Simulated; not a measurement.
```xyz
16
Lattice="4.4676 -4.4676 0.0000 4.4676 4.4676 0.0000 0.0000 0.0000 4.4676" Properties=species:S:1:pos:R:3 pbc="T T T"
Al    0.0000    0.0000    0.0166
Al    4.4676    0.0000    0.0166
Ga    2.2338   -2.2338    0.0106
Ga    2.2338    2.2338    0.0106
Ga    2.2338    0.0000    2.2387
Ga    6.7014    0.0000    2.2387
Ga    4.4676   -2.2338    2.2387
Ga    4.4676    2.2338    2.2387
N     3.3577   -1.1099    1.0609
N     3.3577    3.3577    1.0609
N     3.3887   -3.3887    3.3398
N     3.3887    1.0788    3.3398
N     1.0788   -1.0788    3.3398
N     5.5464   -1.0788    3.3398
N     1.1099    1.1099    1.0609
N     5.5775    1.1099    1.0609
```

Space group Cmm2; a point of a scan over the structure, not its minimum; a cell that goes back to a database of computed crystals (as listed there, or changed since), not necessarily the ambient phase; not relaxed (largest force 0.9 eV/Å); PAW files of the earlier set (soft_1).

Method: DFT PBEsol, scalar-relativistic, plane waves, PAW.

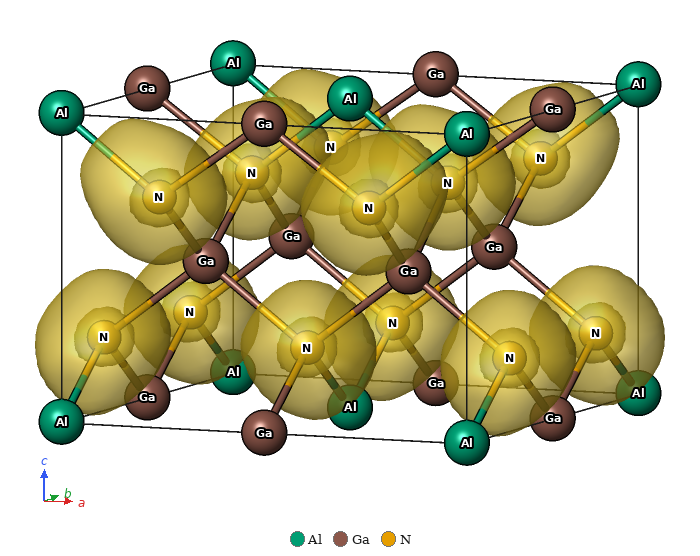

AlGa3N4. Isosurface of the electron localisation function at 0.65 (yellow), seen slightly off an axis. Only the valence region is drawn (cores and ρ < 0.01 e/Å³ removed). Sticks mark near contacts.

Core electrons are frozen (PAW), and the valence fields are smoothed inside the atomic spheres.

Q: What do the ELF domains correspond to?

A: At this value the surface marks out eight regions on N in which the atom's valence shell and bonds are merged, counted in one cell of 16 atoms. Any copies at cell faces, edges or corners count once.

Values along some short contacts:
Al–N (1.89 Å): the ELF peaks at about 0.90 between the atoms; a shared but strongly polarised pair. Ga–N (1.91 Å): the ELF peaks at about 0.85 in the valence shell of N, 0.6 Å from its nucleus, and is about 0.50 at the midpoint.

Run time: the PBEsol single point behind this (8 atoms in its input) needed 33 s of wall time on 2 threads of Arm Neoverse N1, with a peak memory of 0.47 GiB. Command: `dft run input.yaml --threads 2 --pin off --max-ram 4096MiB --backend cpu --events-out ev --progress --plain --runs-dir out`. The host was shared, and the program was a development build.
